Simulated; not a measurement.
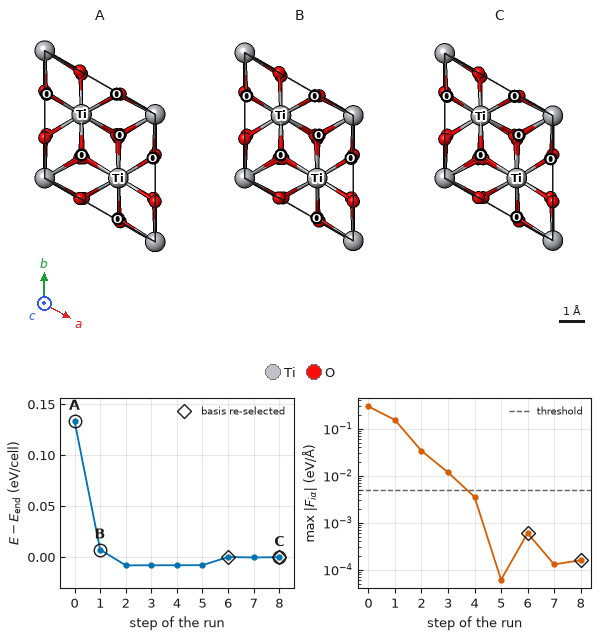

Frames of a relaxation of solid Ti2O3 (set up in R-3c), marked on the history of the run. A ball-and-stick model of the conventional cell (3 times the calculation's cell), seen along the c axis. Lengths and directions refer to the drawn axes.

Level of theory: DFT PBEsol, scalar-relativistic, plane waves, PAW. (plane-wave cutoff 420 eV; k-point mesh 12 × 12 × 12; occupations gaussian; smearing width 0.1 eV; no spin polarisation; cell and atoms relaxed; force threshold 0.005 eV/Å; at most 80 steps)

What happens along the run?

The largest moves relative to the cell, 0.026 Å, are those of O atoms. By element the largest moves are O 0.026 Å, Ti 0.006 Å. Cell: a = b 5.149 → 5.040 Å (−2.1 %), c 13.642 → 13.875 Å (+1.7 %). Volume −2.6 %. Near-neighbour distances that change, for instance: Ti–Ti 2.990 → 2.929 Å, Ti–Ti 2.592 → 2.647 Å, O–Ti 2.084 → 2.055 Å, O–Ti 2.013 → 1.999 Å. Bond angles that change, for instance: Ti–O–Ti 76.9° → 80.2°. The space group stays R-3c (No. 167). The energy falls by 0.134 eV per cell of the calculation in 6 accepted moves (8 points after the start). Largest force component: 0.3 eV/Å at the start, 0.00016 eV/Å at the end. Pressure: −6.49 GPa at the start and 0.00 GPa at the end. At 2 points the geometry stayed and the basis and grid were re-selected for the new cell (energy shift of 8.0 meV per cell of the calculation at most each time). The run took 46 s on 4 threads of AMD EPYC 9R45 96-Core Processor (Zen 5), on a shared host, peak memory 1.1 GiB. Energy changes below include the shifts from bases selected anew. From step 0 to 1: volume −1.8 %, energy −0.126 eV per cell of the calculation. From step 1 to 8: volume −0.8 %, energy −7.4 meV per cell of the calculation.
